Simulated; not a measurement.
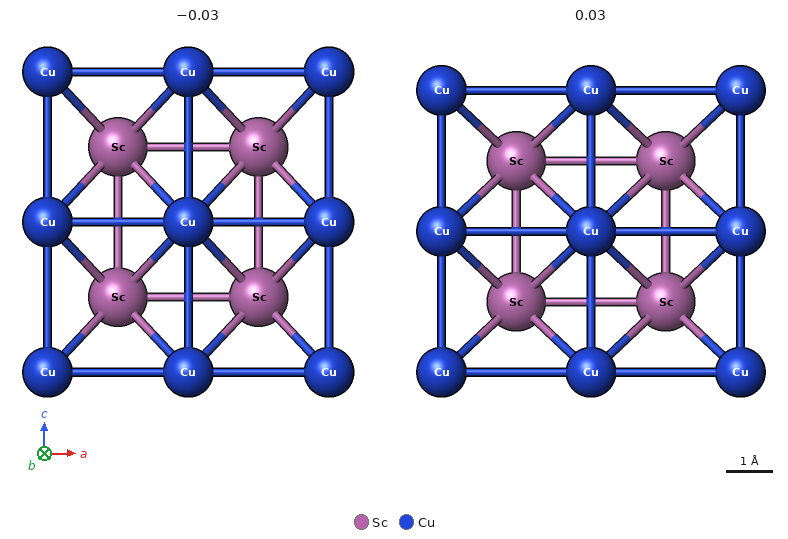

A crystal of ScCu (set up in Pm-3m), under biaxial strain in the a–b plane (c relaxed, atoms fixed by symmetry), with energies (extrapolated to zero smearing) counted from the relaxed crystal, which is the row at zero. The picture shows the first and the last member. The picture is a ball-and-stick view of the cell of the calculation, repeated 2 × 1 × 2 with one cell outlined, seen along the b axis.

Computed with an electronic-structure code: DFT PBEsol, scalar-relativistic, plane waves, PAW. Set-up: plane-wave cutoff 420 eV; k-point mesh 16 × 16 × 16; occupations gaussian; smearing width 0.1 eV; no spin polarisation; force threshold 0.008 eV/Å.

| strain | energy (meV/atom) | a (Å) | c (Å) |
| --- | --- | --- | --- |
| −0.03 | 14.06 | 3.113 | 3.322 |
| −0.02 | 6.77 | 3.145 | 3.278 |
| −0.01 | 1.74 | 3.177 | 3.239 |
| 0.0 | 0.00 | 3.209 | 3.209 |
| 0.01 | ? | ? | ? |
| 0.02 | 6.97 | 3.274 | 3.151 |
| 0.03 | 14.73 | 3.306 | 3.117 |

One row is withheld. What does the calculation give there?

Answer. A parabola through three neighbouring rows (0.0, 0.02, 0.03) gives, with Lagrange weights, (0.3333)(0.00) + (1.0000)(6.97) + (−0.3333)(14.73) = 2.06 meV/atom. The calculation gives 1.84 meV/atom (a = 3.241 Å, c = 3.180 Å). The estimate is 0.22 meV/atom too high. From the first member to the last: Sc–Sc 3.322 → 3.117 Å, Cu–Cu 3.322 → 3.117 Å, Sc–Sc 3.113 → 3.306 Å.

The whole series:

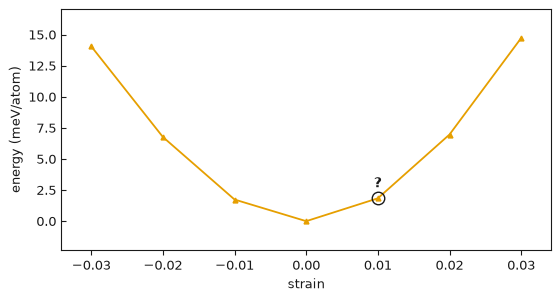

Whether another phase lies lower wasn't checked.

Wall-clock times with 2 atoms in the input, where recorded: PBEsol single point, 5.2 s on one thread of Arm Neoverse V1; PBEsol cell relaxation (6 runs), 20 to 22 s each on one thread of AMD EPYC 9R45 (Zen 5). Launch command: `dft run input.yaml --threads 1 --pin off --max-ram 2560MiB --backend cpu --events-out ev --progress --plain --runs-dir out`. This isn't a like-for-like benchmark. The hosts were shared, and the program was a development build.
